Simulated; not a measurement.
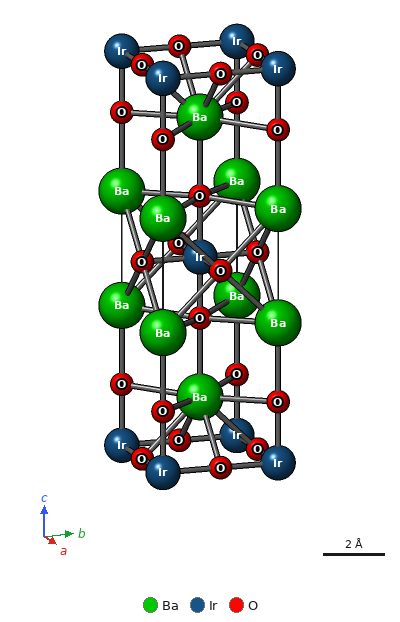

The structure as given in the input (ball-and-stick view of the cell 2 times as large as that of the calculation, set on its symmetry axes, seen slightly off an axis).

**Geometry relaxation, with input and output: Ba2IrO4 (part 1 of 2)**

- system: Ba2IrO4 (7 atoms in the cell)
- method: DFT LDA, scalar-relativistic, plane waves, PAW, no spin polarisation

The structure derives from a Materials Project entry.

## What the program printed
```
basis.fft_grid_basis auto: the FFT boxes are laid along the combinations [[1, 0, 1], [0, 1, 1], [0, 0, 1]] of the cell's own vectors, 4.040, 4.040 and 7.289 Å long. The dense box has 30×30×50 points. Along the cell's own vectors, as sized, it would have 50×50×50, 2.78 times as many. Of the 16 symmetry operations that the crystal satisfies within crystal.symmetry.tolerance (time reversal apart; of a slab, those that keep its plane) the dense box along the cell's own vectors carries 16, and the one as laid loses 12 of those. basis.fft_grid_basis: typed keeps the cell's own vectors: state it where this run's energies or levels are differenced outside the engine with another run's, or held beside a run that keeps those vectors.
Engine: dft, aarch64-unknown-linux-gnu
Pseudopotentials: kind: paw
Pseudopotential: Ba, paw, valence charge 10, recommended cutoff 420 eV (normal), Ba.paw
Pseudopotential: Ir, paw, valence charge 17, recommended cutoff 420 eV (normal), Ir.paw
Pseudopotential: O, paw, valence charge 6, recommended cutoff 420 eV (normal), O.paw
Functional definition: SPW92
  exchange = slater_x
  correlation = pw_c
Crystal: 7 atoms, lattice volume = 109.468 Å³
Basis set: ecut = 420 eV, 2163 PW (Γ), FFT grids on a1+a3, a2+a3, a3
Bands: 38, of which v1, the nominal top of the filled ones, is band 31 counted from 1 (30 counted from 0)
Symmetry: 16 space group operations
Space group: I4/mmm (ITA 139), of the structure as read, at distance tolerance 4.8e-5 Å
k-points: 163 of 1728
Non-local potential: Ba, projectors of the file, l = 0: 3, l = 1: 2, l = 2: 2, l = 3: 2
Non-local potential: Ir, projectors of the file, l = 0: 3, l = 1: 2, l = 2: 2, l = 3: 1
Non-local potential: O, projectors of the file, l = 0: 2, l = 1: 2, l = 2: 1
PAW form: soft (Blöchl's): semilocal exchange-correlation on the pseudo side does not see the compensation charge
PAW frozen core: Ba, regenerated for the run's functional, and the local potential with it (the file was generated under x = pbe(κ = 0.804, μ = 0.2195149727645171), c = pbe(β = 0.06672455060314922))
PAW frozen core: Ir, regenerated for the run's functional, and the local potential with it (the file was generated under x = pbe(κ = 0.804, μ = 0.2195149727645171), c = pbe(β = 0.06672455060314922))
PAW frozen core: O, regenerated for the run's functional, and the local potential with it (the file was generated under x = pbe(κ = 0.804, μ = 0.2195149727645171), c = pbe(β = 0.06672455060314922))
PAW one-centre angular grid: Ba, 194 points (default); XC on 64 Gauss nodes
PAW one-centre angular grid: Ir, 590 points (default); XC on 64 Gauss nodes
PAW one-centre angular grid: O, 110 points (default); XC on 64 Gauss nodes
Initial density: superposition of atomic densities (neutral atoms: chi_scale 0, normalization atom), corrected by the library's trained network
Initial wavefunctions: pseudopotential atomic-orbital guess
Functional: x = slater, c = lda
SCF iter   1: F=—  HF=-25447.687998 eV  |F-HF|=—  |Δ(HF+E_count)|=         —  Δρ=1.68e-2  dr2=2.86e-1  ethr=1.77e-3  ⟨swp⟩=7.8  Hψ=27687  notcnv=0  defer=4
preconditioner: auto → LDOS  [metal: Δε(μ)=0.007 eV  Ē_g=11.694 eV  σ=0.100 eV  W_gap=0.04  n_scr=32 (ndim 8)  ℏωp=24.8 eV  f_vac=0.018  D(μ)=3.92/eV (n_scr^D=32)  β→1.0]
SCF iter   2: F=—  HF=-25447.648946 eV  |F-HF|=—  |Δ(HF+E_count)|=   3.91e-2  Δρ=1.23e-2  dr2=1.21e-1  ethr=4.69e-4  ⟨swp⟩=2.5  Hψ=12656  notcnv=0  defer=343
SCF iter   3: F=—  HF=-25447.621342 eV  |F-HF|=—  |Δ(HF+E_count)|=   2.76e-2  Δρ=3.35e-3  dr2=1.31e-2  ethr=1.99e-4  ⟨swp⟩=2.0  Hψ=11383  notcnv=0  defer=343
SCF iter   4: F=—  HF=-25447.619504 eV  |F-HF|=—  |Δ(HF+E_count)|=   1.84e-3  Δρ=1.86e-3  dr2=4.75e-3  ethr=2.14e-5  ⟨swp⟩=2.1  Hψ=7489  notcnv=0  defer=343
SCF iter   5: F=—  HF=-25447.618763 eV  |F-HF|=—  |Δ(HF+E_count)|=   7.41e-4  Δρ=8.30e-4  dr2=1.09e-3  ethr=7.79e-6  ⟨swp⟩=2.3  Hψ=9193  notcnv=0  defer=343
SCF iter   6: F=—  HF=-25447.618464 eV  |F-HF|=—  |Δ(HF+E_count)|=   2.99e-4  Δρ=2.14e-4  dr2=8.31e-5  ethr=1.79e-6  ⟨swp⟩=2.1  Hψ=10426  notcnv=0  defer=343
SCF iter   7: F=—  HF=-25447.618447 eV  |F-HF|=—  |Δ(HF+E_count)|=   1.73e-5  Δρ=7.40e-5  dr2=7.75e-6  ethr=1.36e-7  ⟨swp⟩=1.9  Hψ=8330  notcnv=0  defer=343
SCF iter   8: F=—  HF=-25447.618445 eV  |F-HF|=—  |Δ(HF+E_count)|=   1.61e-6  Δρ=1.37e-5  dr2=3.38e-7  ethr=1.27e-8  ⟨swp⟩=2.1  Hψ=10168  notcnv=0  defer=343
SCF iter   9: F=-25447.618445 eV  HF=-25447.618445 eV  |F-HF|=3.92e-9  |Δ(HF+E_count)|=   6.58e-8  Δρ=3.33e-6  dr2=6.55e-9  ethr=1.64e-10  ⟨swp⟩=11.6  Hψ=29439  notcnv=0
SCF 1 converged in 9 iterations: F = -25447.618445 eV  dr2 = 6.55e-9
  greatest PAW one-centre occupation: 1.000 electrons in one spin orbital (limit 2), on the Ir atom at site 2 (counted from 0), in its partial waves of l = 0
relax step   1: F+E_penalty+E_count = -25447.61844515 eV  Δ(F+E_penalty+E_count) = +0.000e0 eV  max|allowed force component| = 4.085e-1 eV/Å  Δτ_max = 0.0000 Å  P = -9.672 GPa  Ω = 109.468 Å³  (9 SCF iters, dr2 threshold 1.00e-7 eV, accepted)
Crystal: 7 atoms, lattice volume = 98.294 Å³
Basis set: ecut = 420 eV, 1921 PW (Γ), FFT grids on a1+a3, a2+a3, a3
Initial density: handed on by an earlier stage of this run
Initial wavefunctions: those handed on with the density
iter 1 solved again at ethr=2.88e-4 eV; its pass at ethr=3.10e-3 eV (dr2=1.76e-1 eV) is discarded
SCF iter   1: F=—  HF=-25447.762905 eV  |F-HF|=—  |Δ(HF+E_count)|=         —  Δρ=1.39e-2  dr2=1.77e-1  ethr=2.88e-4  ⟨swp⟩=1.5  Hψ=35617  notcnv=0
preconditioner: auto → LDOS  [metal: Δε(μ)=0.004 eV  Ē_g=13.832 eV  σ=0.100 eV  W_gap=0.02  n_scr=32 (ndim 8)  ℏωp=27.3 eV  f_vac=0.010  D(μ)=3.43/eV (n_scr^D=32)  β→1.0]
SCF iter   2: F=—  HF=-25447.728202 eV  |F-HF|=—  |Δ(HF+E_count)|=   3.47e-2  Δρ=6.38e-3  dr2=3.35e-2  ethr=2.88e-4  ⟨swp⟩=2.6  Hψ=11135  notcnv=0
SCF iter   3: F=—  HF=-25447.721693 eV  |F-HF|=—  |Δ(HF+E_count)|=   6.51e-3  Δρ=3.27e-3  dr2=1.44e-2  ethr=5.50e-5  ⟨swp⟩=2.0  Hψ=12583  notcnv=0  defer=207
SCF iter   4: F=—  HF=-25447.719356 eV  |F-HF|=—  |Δ(HF+E_count)|=   2.34e-3  Δρ=2.18e-3  dr2=6.46e-3  ethr=2.37e-5  ⟨swp⟩=2.5  Hψ=9317  notcnv=0  defer=207
SCF iter   5: F=—  HF=-25447.717969 eV  |F-HF|=—  |Δ(HF+E_count)|=   1.39e-3  Δρ=6.86e-4  dr2=5.55e-4  ethr=1.06e-5  ⟨swp⟩=2.0  Hψ=8917  notcnv=0  defer=207
SCF iter   6: F=—  HF=-25447.717840 eV  |F-HF|=—  |Δ(HF+E_count)|=   1.28e-4  Δρ=1.03e-4  dr2=1.76e-5  ethr=9.10e-7  ⟨swp⟩=2.0  Hψ=9729  notcnv=0  defer=207
SCF iter   7: F=—  HF=-25447.717837 eV  |F-HF|=—  |Δ(HF+E_count)|=   3.40e-6  Δρ=3.98e-5  dr2=2.21e-6  ethr=2.88e-8  ⟨swp⟩=2.0  Hψ=10440  notcnv=0  defer=206
SCF iter   8: F=-25447.717836 eV  HF=-25447.717836 eV  |F-HF|=1.23e-7  |Δ(HF+E_count)|=   3.53e-7  Δρ=1.02e-5  dr2=1.37e-7  ethr=1.15e-9  ⟨swp⟩=10.1  Hψ=29442  notcnv=0
SCF 2 converged in 8 iterations: F = -25447.717836 eV  dr2 = 1.37e-7
relax step   2: F+E_penalty+E_count = -25447.71783621 eV  Δ(F+E_penalty+E_count) = -9.939e-2 eV  max|allowed force component| = 1.227e0 eV/Å  Δτ_max = 0.0643 Å  P = +6.325 GPa  Ω = 98.294 Å³  energy of the carried Pulay correction = +4.426e-2 eV  (8 SCF iters, dr2 threshold 7.00e-7 eV, accepted)
Crystal: 7 atoms, lattice volume = 101.991 Å³
Basis set: ecut = 420 eV, 2009 PW (Γ), FFT grids on a1+a3, a2+a3, a3
iter 1 solved again at ethr=6.29e-4 eV; its pass at ethr=3.10e-3 eV (dr2=3.83e-1 eV) is discarded
SCF iter   1: F=—  HF=-25447.967344 eV  |F-HF|=—  |Δ(HF+E_count)|=         —  Δρ=1.43e-2  dr2=3.85e-1  ethr=6.29e-4  ⟨swp⟩=1.0  Hψ=31811  notcnv=0
preconditioner: auto → LDOS  [metal: Δε(μ)=0.004 eV  Ē_g=13.528 eV  σ=0.100 eV  W_gap=0.02  n_scr=32 (ndim 8)  ℏωp=26.8 eV  f_vac=0.010  D(μ)=3.86/eV (n_scr^D=32)  β→1.0]
SCF iter   2: F=—  HF=-25447.920087 eV  |F-HF|=—  |Δ(HF+E_count)|=   4.73e-2  Δρ=1.04e-2  dr2=1.39e-1  ethr=6.29e-4  ⟨swp⟩=3.3  Hψ=12312  notcnv=0  defer=23
SCF iter   3: F=—  HF=-25447.881084 eV  |F-HF|=—  |Δ(HF+E_count)|=   3.90e-2  Δρ=2.82e-3  dr2=1.22e-2  ethr=2.28e-4  ⟨swp⟩=2.9  Hψ=12588  notcnv=0  defer=344
SCF iter   4: F=—  HF=-25447.878627 eV  |F-HF|=—  |Δ(HF+E_count)|=   2.46e-3  Δρ=1.46e-3  dr2=2.59e-3  ethr=2.00e-5  ⟨swp⟩=2.1  Hψ=9490  notcnv=0  defer=344
SCF iter   5: F=—  HF=-25447.878226 eV  |F-HF|=—  |Δ(HF+E_count)|=   4.01e-4  Δρ=7.22e-4  dr2=7.96e-4  ethr=4.24e-6  ⟨swp⟩=2.1  Hψ=8255  notcnv=0  defer=344
SCF iter   6: F=—  HF=-25447.878089 eV  |F-HF|=—  |Δ(HF+E_count)|=   1.37e-4  Δρ=4.46e-4  dr2=1.95e-4  ethr=1.30e-6  ⟨swp⟩=2.3  Hψ=9424  notcnv=0  defer=346
SCF iter   7: F=—  HF=-25447.878045 eV  |F-HF|=—  |Δ(HF+E_count)|=   4.44e-5  Δρ=9.51e-5  dr2=1.04e-5  ethr=3.20e-7  ⟨swp⟩=2.0  Hψ=9633  notcnv=0  defer=350
SCF iter   8: F=-25447.878042 eV  HF=-25447.878042 eV  |F-HF|=9.39e-8  |Δ(HF+E_count)|=   2.53e-6  Δρ=1.49e-5  dr2=1.50e-7  ethr=1.15e-9  ⟨swp⟩=10.5  Hψ=34639  notcnv=0
SCF 3 converged in 8 iterations: F = -25447.878042 eV  dr2 = 1.50e-7
relax step   3: F+E_penalty+E_count = -25447.87804193 eV  Δ(F+E_penalty+E_count) = -1.602e-1 eV  max|allowed force component| = 2.369e-1 eV/Å  Δτ_max = 0.0907 Å  P = -0.059 GPa  Ω = 101.991 Å³  energy of the carried Pulay correction = +2.910e-2 eV  (8 SCF iters, dr2 threshold 7.00e-7 eV, accepted)
Crystal: 7 atoms, lattice volume = 102.046 Å³
iter 1 solved again at ethr=3.41e-5 eV; its pass at ethr=3.10e-3 eV (dr2=2.08e-2 eV) is discarded
SCF iter   1: F=—  HF=-25447.887510 eV  |F-HF|=—  |Δ(HF+E_count)|=         —  Δρ=2.98e-3  dr2=2.12e-2  ethr=3.41e-5  ⟨swp⟩=1.1  Hψ=24414  notcnv=0
preconditioner: auto → LDOS  [metal: Δε(μ)=0.009 eV  Ē_g=13.574 eV  σ=0.100 eV  W_gap=0.05  n_scr=32 (ndim 8)  ℏωp=26.8 eV  f_vac=0.012  D(μ)=3.82/eV (n_scr^D=32)  β→1.0]
SCF iter   2: F=—  HF=-25447.884739 eV  |F-HF|=—  |Δ(HF+E_count)|=   2.77e-3  Δρ=2.04e-3  dr2=4.33e-3  ethr=3.41e-5  ⟨swp⟩=2.0  Hψ=9503  notcnv=0
SCF iter   3: F=—  HF=-25447.883263 eV  |F-HF|=—  |Δ(HF+E_count)|=   1.48e-3  Δρ=4.59e-4  dr2=7.34e-4  ethr=7.10e-6  ⟨swp⟩=2.0  Hψ=9559  notcnv=0
SCF iter   4: F=—  HF=-25447.883108 eV  |F-HF|=—  |Δ(HF+E_count)|=   1.56e-4  Δρ=3.18e-4  dr2=1.26e-4  ethr=1.20e-6  ⟨swp⟩=2.0  Hψ=9856  notcnv=0
SCF iter   5: F=—  HF=-25447.883086 eV  |F-HF|=—  |Δ(HF+E_count)|=   2.12e-5  Δρ=4.57e-5  dr2=3.57e-6  ethr=2.06e-7  ⟨swp⟩=2.0  Hψ=9680  notcnv=0
SCF iter   6: F=-25447.883085 eV  HF=-25447.883086 eV  |F-HF|=5.77e-7  |Δ(HF+E_count)|=   5.33e-7  Δρ=2.26e-5  dr2=6.42e-7  ethr=1.15e-9  ⟨swp⟩=8.4  Hψ=30243  notcnv=0
SCF 4 converged in 6 iterations: F = -25447.883085 eV  dr2 = 6.42e-7
relax step   4: F+E_penalty+E_count = -25447.88308536 eV  Δ(F+E_penalty+E_count) = -5.043e-3 eV  max|allowed force component| = 2.558e-2 eV/Å  Δτ_max = 0.0173 Å  P = -0.178 GPa  Ω = 102.046 Å³  energy of the carried Pulay correction = +2.888e-2 eV  (6 SCF iters, dr2 threshold 7.00e-7 eV, accepted)
Crystal: 7 atoms, lattice volume = 101.963 Å³
iter 1 solved again at ethr=5.05e-8 eV; its pass at ethr=3.10e-3 eV (dr2=3.08e-5 eV) is discarded
SCF iter   1: F=—  HF=-25447.883539 eV  |F-HF|=—  |Δ(HF+E_count)|=         —  Δρ=2.17e-4  dr2=2.99e-5  ethr=5.05e-8  ⟨swp⟩=2.1  Hψ=28161  notcnv=0
preconditioner: auto → LDOS  [metal: Δε(μ)=0.006 eV  Ē_g=13.577 eV  σ=0.100 eV  W_gap=0.03  n_scr=32 (ndim 8)  ℏωp=26.8 eV  f_vac=0.011  D(μ)=3.88/eV (n_scr^D=32)  β→1.0]
SCF iter   2: F=—  HF=-25447.883536 eV  |F-HF|=—  |Δ(HF+E_count)|=   3.57e-6  Δρ=1.06e-4  dr2=8.33e-6  ethr=4.89e-8  ⟨swp⟩=2.0  Hψ=10049  notcnv=0
SCF iter   3: F=—  HF=-25447.883534 eV  |F-HF|=—  |Δ(HF+E_count)|=   1.94e-6  Δρ=4.36e-5  dr2=2.09e-6  ethr=1.37e-8  ⟨swp⟩=2.0  Hψ=10244  notcnv=0
SCF iter   4: F=—  HF=-25447.883533 eV  |F-HF|=—  |Δ(HF+E_count)|=   3.06e-7  Δρ=2.17e-5  dr2=6.59e-7  ethr=3.43e-9  ⟨swp⟩=2.0  Hψ=7968  notcnv=0
SCF iter   5: F=—  HF=-25447.883533 eV  |F-HF|=—  |Δ(HF+E_count)|=   1.06e-7  Δρ=1.03e-5  dr2=1.52e-7  ethr=1.08e-9  ⟨swp⟩=2.6  Hψ=10053  notcnv=0
SCF iter   6: F=-25447.883533 eV  HF=-25447.883533 eV  |F-HF|=1.80e-8  |Δ(HF+E_count)|=   3.43e-8  Δρ=4.22e-6  dr2=2.05e-8  ethr=1.84e-10  ⟨swp⟩=4.9  Hψ=21826  notcnv=0
SCF 5 converged in 6 iterations: F = -25447.883533 eV  dr2 = 2.05e-8
relax step   5: F+E_penalty+E_count = -25447.88353333 eV  Δ(F+E_penalty+E_count) = -4.480e-4 eV  max|allowed force component| = 7.004e-3 eV/Å  Δτ_max = 0.0012 Å  P = -0.017 GPa  Ω = 101.963 Å³  energy of the carried Pulay correction = +2.921e-2 eV  (6 SCF iters, dr2 threshold 1.12e-7 eV, accepted)
Crystal: 7 atoms, lattice volume = 101.967 Å³
iter 1 solved again at ethr=1.75e-8 eV; its pass at ethr=3.10e-3 eV (dr2=1.07e-5 eV) is discarded
SCF iter   1: F=—  HF=-25447.883532 eV  |F-HF|=—  |Δ(HF+E_count)|=         —  Δρ=9.80e-5  dr2=1.08e-5  ethr=1.75e-8  ⟨swp⟩=3.0  Hψ=27290  notcnv=0
preconditioner: auto → LDOS  [metal: Δε(μ)=0.002 eV  Ē_g=13.576 eV  σ=0.100 eV  W_gap=0.01  n_scr=32 (ndim 8)  ℏωp=26.8 eV  f_vac=0.011  D(μ)=3.87/eV (n_scr^D=32)  β→1.0]
SCF iter   2: F=—  HF=-25447.883531 eV  |F-HF|=—  |Δ(HF+E_count)|=   4.78e-7  Δρ=6.15e-5  dr2=4.26e-6  ethr=1.75e-8  ⟨swp⟩=2.0  Hψ=9888  notcnv=0
SCF iter   3: F=—  HF=-25447.883529 eV  |F-HF|=—  |Δ(HF+E_count)|=   1.95e-6  Δρ=1.54e-5  dr2=3.58e-7  ethr=6.98e-9  ⟨swp⟩=2.0  Hψ=10031  notcnv=0
SCF iter   4: F=—  HF=-25447.883529 eV  |F-HF|=—  |Δ(HF+E_count)|=   8.95e-8  Δρ=5.81e-6  dr2=4.86e-8  ethr=5.87e-10  ⟨swp⟩=2.0  Hψ=10258  notcnv=0
SCF iter   5: F=—  HF=-25447.883529 eV  |F-HF|=—  |Δ(HF+E_count)|=   9.36e-9  Δρ=2.31e-6  dr2=5.93e-9  ethr=7.97e-11  ⟨swp⟩=2.3  Hψ=8717  notcnv=0
SCF iter   6: F=-25447.883529 eV  HF=-25447.883529 eV  |F-HF|=1.64e-9  |Δ(HF+E_count)|=  9.39e-10  Δρ=1.13e-6  dr2=1.81e-9  ethr=5.03e-12  ⟨swp⟩=4.7  Hψ=21791  notcnv=0
SCF 6 converged in 6 iterations: F = -25447.883529 eV  dr2 = 1.81e-9
relax step   6: F+E_penalty+E_count = -25447.88352900 eV  Δ(F+E_penalty+E_count) = +4.332e-6 eV  max|allowed force component| = 3.453e-4 eV/Å  Δτ_max = 0.0006 Å  P = -0.003 GPa  Ω = 101.967 Å³  energy of the carried Pulay correction = +2.920e-2 eV  (6 SCF iters, dr2 threshold 3.07e-9 eV, accepted)
Initial wavefunctions: pseudopotential atomic-orbital guess (no wavefunctions were taken with the density)
iter 1 solved again at ethr=7.10e-7 eV; its pass at ethr=3.10e-3 eV (dr2=4.33e-4 eV) is discarded
SCF iter   1: F=—  HF=-25447.862890 eV  |F-HF|=—  |Δ(HF+E_count)|=         —  Δρ=5.27e-4  dr2=4.22e-5  ethr=7.10e-7  ⟨swp⟩=4.1  Hψ=43484  notcnv=0
preconditioner: auto → LDOS  [metal: Δε(μ)=0.002 eV  Ē_g=13.576 eV  σ=0.100 eV  W_gap=0.01  n_scr=32 (ndim 8)  ℏωp=26.8 eV  f_vac=0.012  D(μ)=3.87/eV (n_scr^D=32)  β→1.0]
SCF iter   2: F=—  HF=-25447.862895 eV  |F-HF|=—  |Δ(HF+E_count)|=   4.99e-6  Δρ=2.24e-4  dr2=3.31e-5  ethr=6.92e-8  ⟨swp⟩=2.0  Hψ=10968  notcnv=0
SCF iter   3: F=—  HF=-25447.862887 eV  |F-HF|=—  |Δ(HF+E_count)|=   8.44e-6  Δρ=5.16e-5  dr2=1.93e-6  ethr=5.42e-8  ⟨swp⟩=2.0  Hψ=10184  notcnv=0
SCF iter   4: F=—  HF=-25447.862888 eV  |F-HF|=—  |Δ(HF+E_count)|=   1.19e-6  Δρ=1.32e-5  dr2=1.85e-7  ethr=3.16e-9  ⟨swp⟩=2.0  Hψ=10689  notcnv=0
SCF iter   5: F=—  HF=-25447.862888 eV  |F-HF|=—  |Δ(HF+E_count)|=   2.43e-8  Δρ=9.31e-6  dr2=1.06e-7  ethr=3.03e-10  ⟨swp⟩=2.8  Hψ=10791  notcnv=0
SCF iter   6: F=—  HF=-25447.862888 eV  |F-HF|=—  |Δ(HF+E_count)|=   1.70e-8  Δρ=4.94e-6  dr2=3.24e-8  ethr=1.73e-10  ⟨swp⟩=1.5  Hψ=8412  notcnv=0
SCF iter   7: F=—  HF=-25447.862888 eV  |F-HF|=—  |Δ(HF+E_count)|=   7.13e-9  Δρ=8.18e-7  dr2=1.14e-9  ethr=5.30e-11  ⟨swp⟩=2.0  Hψ=9232  notcnv=0
SCF iter   8: F=—  HF=-25447.862888 eV  |F-HF|=—  |Δ(HF+E_count)|=  2.04e-10  Δρ=2.26e-7  dr2=7.60e-11  ethr=1.87e-12  ⟨swp⟩=2.0  Hψ=10601  notcnv=0
SCF iter   9: F=-25447.862888 eV  HF=-25447.862888 eV  |F-HF|=7.28e-12  |Δ(HF+E_count)|=  1.82e-11  Δρ=6.27e-8  dr2=4.96e-12  ethr=1.00e-12  ⟨swp⟩=6.0  Hψ=22005  notcnv=0
SCF 7 converged in 9 iterations: F = -25447.862888 eV  dr2 = 4.96e-12
relax step   7: F+E_penalty+E_count = -25447.86288817 eV  Δ(F+E_penalty+E_count) = +2.064e-2 eV  max|allowed force component| = 1.590e-3 eV/Å  Δτ_max = 0.0000 Å  P = -0.347 GPa  Ω = 101.967 Å³  stress off target by 3.55e-1 GPa  SCF on the basis re-selected at this cell (its energy is not comparable with the rows above)  (9 SCF iters)
basis re-selected at this cell: Δ(F+E_penalty+E_count) = +2.064e-2 eV, ΔP = -0.345 GPa vs the last step (what re-selecting the basis moved, of the pressure what is left beyond the Pulay correction that the steps carried, after the strain that the cell walked since its last selection, with what the two solves' SCF thresholds leave and, on support functions, any second-order correction that the steps lacked; it is no measure of the basis error at this ecutwfc). The dense FFT grid was sized anew with the basis: this SCF ran on 27×27×48 points, the steps before it on 30×30×50, so part of this shift can come from that change (see relax.cell in the input reference). This SCF's stress stands 3.55e-1 GPa from its target on what of the cell is left free (relax.cell.stress_tol is 5.00e-2 GPa) and its largest allowed force component is 1.59e-3 eV/Å (relax.f_tol is 5.00e-3 eV/Å): not within both, so this SCF does not close the relaxation
Crystal: 7 atoms, lattice volume = 101.728 Å³
iter 1 solved again at ethr=5.18e-7 eV; its pass at ethr=3.10e-3 eV (dr2=3.16e-4 eV) is discarded
SCF iter   1: F=—  HF=-25447.864162 eV  |F-HF|=—  |Δ(HF+E_count)|=         —  Δρ=3.76e-4  dr2=3.26e-4  ethr=5.18e-7  ⟨swp⟩=2.3  Hψ=27782  notcnv=0
preconditioner: auto → LDOS  [metal: Δε(μ)=0.007 eV  Ē_g=13.584 eV  σ=0.100 eV  W_gap=0.04  n_scr=32 (ndim 8)  ℏωp=26.8 eV  f_vac=0.012  D(μ)=3.86/eV (n_scr^D=32)  β→1.0]
SCF iter   2: F=—  HF=-25447.864115 eV  |F-HF|=—  |Δ(HF+E_count)|=   4.63e-5  Δρ=2.58e-4  dr2=5.95e-5  ethr=5.18e-7  ⟨swp⟩=2.0  Hψ=9591  notcnv=0
SCF iter   3: F=—  HF=-25447.864100 eV  |F-HF|=—  |Δ(HF+E_count)|=   1.53e-5  Δρ=1.02e-4  dr2=2.31e-5  ethr=9.75e-8  ⟨swp⟩=2.0  Hψ=9881  notcnv=0
SCF iter   4: F=—  HF=-25447.864096 eV  |F-HF|=—  |Δ(HF+E_count)|=   3.97e-6  Δρ=6.95e-5  dr2=8.25e-6  ethr=3.78e-8  ⟨swp⟩=2.3  Hψ=9002  notcnv=0
SCF iter   5: F=—  HF=-25447.864095 eV  |F-HF|=—  |Δ(HF+E_count)|=   1.34e-6  Δρ=3.30e-5  dr2=1.62e-6  ethr=1.35e-8  ⟨swp⟩=1.7  Hψ=7402  notcnv=0
SCF iter   6: F=-25447.864094 eV  HF=-25447.864094 eV  |F-HF|=2.71e-7  |Δ(HF+E_count)|=   2.84e-7  Δρ=1.67e-5  dr2=3.03e-7  ethr=5.16e-10  ⟨swp⟩=4.9  Hψ=24142  notcnv=0
SCF 8 converged in 6 iterations: F = -25447.864094 eV  dr2 = 3.03e-7
```

The LDA cell relaxation behind this (7 atoms in its input) needed 3 min on 2 threads of Arm Neoverse V2, with a peak memory of 0.74 GiB. Launch command: `dft run input.yaml --threads 2 --pin off --max-ram 5120MiB --backend cpu --events-out ev --progress --plain --runs-dir out`. The host was shared with other jobs. The program was a development build.
